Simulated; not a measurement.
# CaF2 (Fm-3m): equation of state with a fit in Python

Where is the equilibrium volume of CaF2 (Fm-3m), and how stiff is it? A script is to give an equation of state with a fit; the system is CaF2 (Fm-3m).

Computed with an electronic-structure code through its Python package. Level of theory: DFT PBE, plane waves, PAW.

## (1) The structure

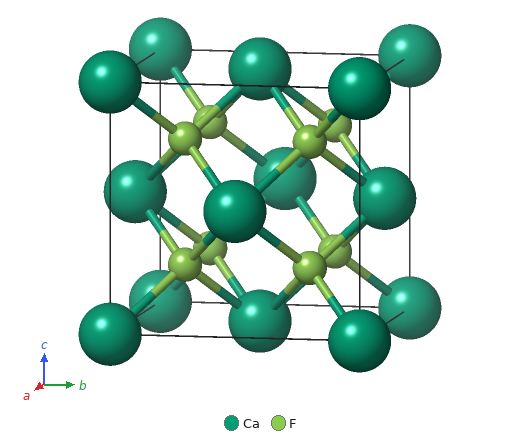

The structure that the script starts from, seen slightly off an axis (calcium teal, fluorine green). The cell is the conventional one. Atoms on cell faces are repeated.

The script holds or builds the structure itself.

## (2) The code

caf2.py reads:

```python
"""Energy against volume for CaF2, with a fit."""

import dft as az
import numpy as np
from pymatgen.analysis.eos import EOS

vectors0 = np.array([
    [0.0, 2.731, 2.731],
    [2.731, 0.0, 2.731],
    [2.731, 2.731, 0.0],
])
sites = [
    ("Ca", (0.0, 0.0, 0.0)),
    ("F", (0.25, 0.25, 0.25)),
    ("F", (0.75, 0.75, 0.75)),
]


def build(cell):
    crystal = az.Crystal(lattice=az.Lattice.of(cell))
    for symbol, position in sites:
        crystal = crystal.atom(symbol, position)
    return crystal

# scale the volume, keep shape and fractions
volumes, energies = [], []
for scale in np.linspace(0.95, 1.07, 5):
    cell = vectors0 * scale ** (1 / 3)
    setup = (
        build(cell).calculation()
        .basis(510)
        .occupations("fixed")
        .kpoints(6, 6, 6)
    )
    data = setup.run(threads=1).report
    volumes.append(abs(np.linalg.det(cell)) / len(sites))
    energies.append(data["free_energy_ev"] / len(sites))
    print(f"V = {volumes[-1]:8.4f} A^3/atom  F = {energies[-1]:.5f} eV/atom")

for form in ["pourier_tarantola", "birch_murnaghan"]:
    fit = EOS(eos_name=form).fit(volumes, energies)
    print(f"{form:18s} V0 {fit.v0:8.4f} A^3/atom  B0 {fit.b0_GPa:7.1f} GPa  B1 {fit.b1:5.2f}")
```

## (3) The input behind the calls

The engine receives this input (first run):

```yaml
crystal:
  lattice:
    - [0.0, 2.684702920474446, 2.684702920474446]
    - [2.684702920474446, 0.0, 2.684702920474446]
    - [2.684702920474446, 2.684702920474446, 0.0]
  atoms:
    - { symbol: Ca, position: [0.0, 0.0, 0.0] }
    - { symbol: F, position: [0.25, 0.25, 0.25] }
    - { symbol: F, position: [0.75, 0.75, 0.75] }
basis:
  ecutwfc: 510.0
kpoints:
  mp_grid:
    grid: [6, 6, 6]
scf:
  occupations:
    method: fixed
```

## (4) Launch

On the command line:

```console
> python caf2.py
```

Standard output:

```text
V =  12.9002 A^3/atom  F = -1146.58453 eV/atom
V =  13.3076 A^3/atom  F = -1146.59874 eV/atom
V =  13.7150 A^3/atom  F = -1146.60552 eV/atom
V =  14.1224 A^3/atom  F = -1146.60599 eV/atom
V =  14.5297 A^3/atom  F = -1146.60107 eV/atom
pourier_tarantola  V0  13.9484 A^3/atom  B0    77.6 GPa  B1  4.55
birch_murnaghan    V0  13.9487 A^3/atom  B0    77.5 GPa  B1  4.46
```

Run time: 4.9 s. Hardware: 1 thread of Arm Neoverse V1, shared host; peak memory 0.42 GiB.

## (5) What changed from run to run

The engine's inputs for some of the other runs:

Run 2, against run 1:

```diff
@@ -3,3 +3,3 @@
-    - [0.0, 2.684702920474446, 2.684702920474446]
-    - [2.684702920474446, 0.0, 2.684702920474446]
-    - [2.684702920474446, 2.684702920474446, 0.0]
+    - [0.0, 2.7126705886637827, 2.7126705886637827]
+    - [2.7126705886637827, 0.0, 2.7126705886637827]
+    - [2.7126705886637827, 2.7126705886637827, 0.0]
```

Run 3, against run 1:

```diff
@@ -3,3 +3,3 @@
-    - [0.0, 2.684702920474446, 2.684702920474446]
-    - [2.684702920474446, 0.0, 2.684702920474446]
-    - [2.684702920474446, 2.684702920474446, 0.0]
+    - [0.0, 2.7400731563534455, 2.7400731563534455]
+    - [2.7400731563534455, 0.0, 2.7400731563534455]
+    - [2.7400731563534455, 2.7400731563534455, 0.0]
```

Run 5, against run 1:

```diff
@@ -3,3 +3,3 @@
-    - [0.0, 2.684702920474446, 2.684702920474446]
-    - [2.684702920474446, 0.0, 2.684702920474446]
-    - [2.684702920474446, 2.684702920474446, 0.0]
+    - [0.0, 2.793291711552973, 2.793291711552973]
+    - [2.793291711552973, 0.0, 2.793291711552973]
+    - [2.793291711552973, 2.793291711552973, 0.0]
```

## (6) The runs side by side

From the records of these 5 runs:

```tsv
run	volume (Å³/atom)	energy from run 4 (meV/atom)	gap on the mesh (eV)	SCF cycles	CPU time (s)
1	12.900	21.46	7.61	8	0.71
2	13.308	7.25	7.42	7	0.6
3	13.715	0.46	7.24	7	0.6
4	14.122	0.00	7.07	8	0.64
5	14.530	4.92	6.91	8	0.65
```

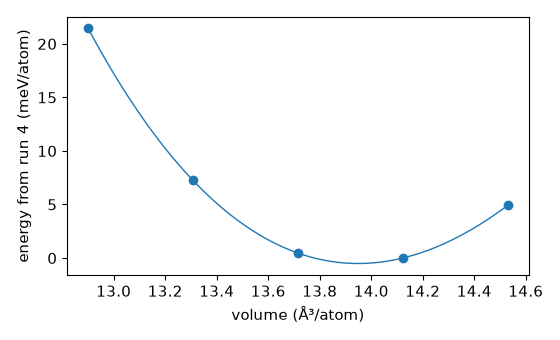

Energy against volume; the line is a third-order Birch-Murnaghan fit.

## (7) Results

```
                      quantity           value
                 runs compared               5
               range of energy  21.46 meV/atom
lowest point, volume (Å³/atom)          14.122
      equilibrium volume (fit)   13.95 Å³/atom
            bulk modulus (fit)          77 GPa
```

**Reading.** A third-order Birch-Murnaghan fit through the 5 points has its minimum at 13.95 Å³ an atom, 2.7 % above the typed cell, with a bulk modulus of 77 GPa and dB/dP = 4.5. From that minimum the energy rises by 22.0 meV an atom on the compressed side and 5.4 meV on the expanded side. Caveats:
- No functional is typed, so the default, PBE, holds.
